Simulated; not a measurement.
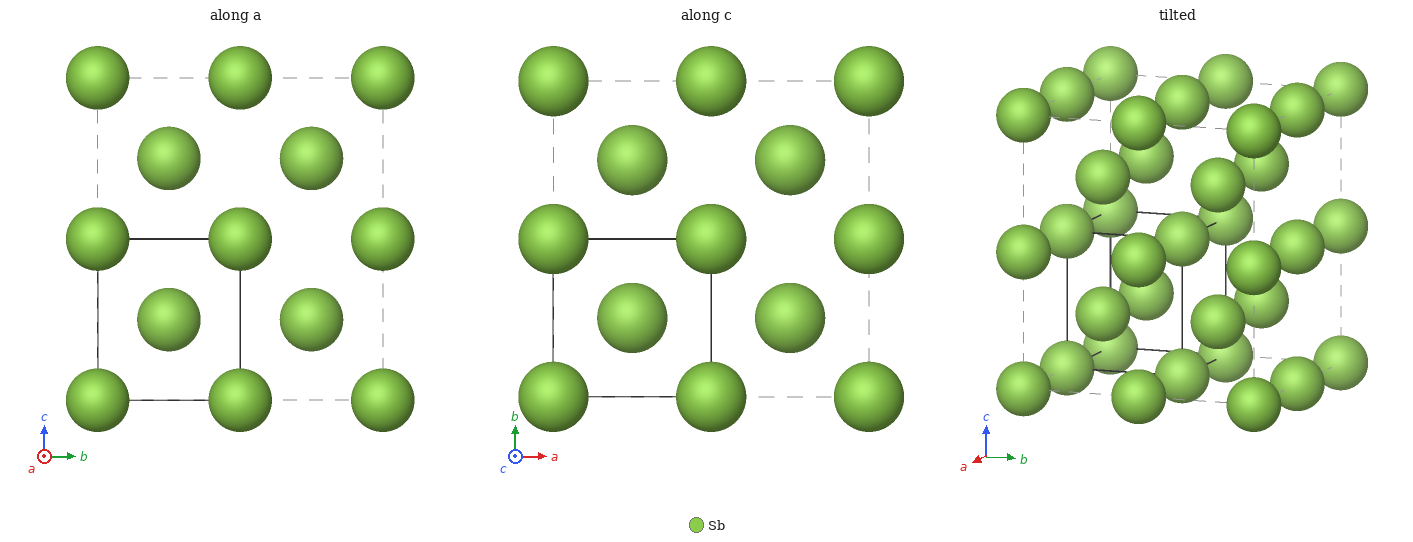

A spheres-only rendering, viewed along the a axis, along the c axis and slightly off an axis. Shown are 2×2×2 repeats of the conventional unit cell, one of them outlined in solid lines. Cell: a = 3.443 Å, b = 3.443 Å, c = 3.892 Å, α = 90.00°, β = 90.00°, γ = 90.00°.

What structure is drawn here?

- The element is antimony.
- The lattice is body-centred tetragonal and the space group I4/mmm (No. 139).
- The cell holds two atoms.

Starting structure: a structure listed in the Materials Project. The cell was then strained or its atoms displaced on purpose. An electronic-structure calculation with the program was run on it.

At this level of theory the cell isn't at rest (compressed, at 11 GPa), so its distances can differ from those at equilibrium, the more so the softer the solid.

Cost: the PBE+D3(BJ) single point behind this took 7.1 s of wall time on one thread (processor not recorded). The program was a development build.
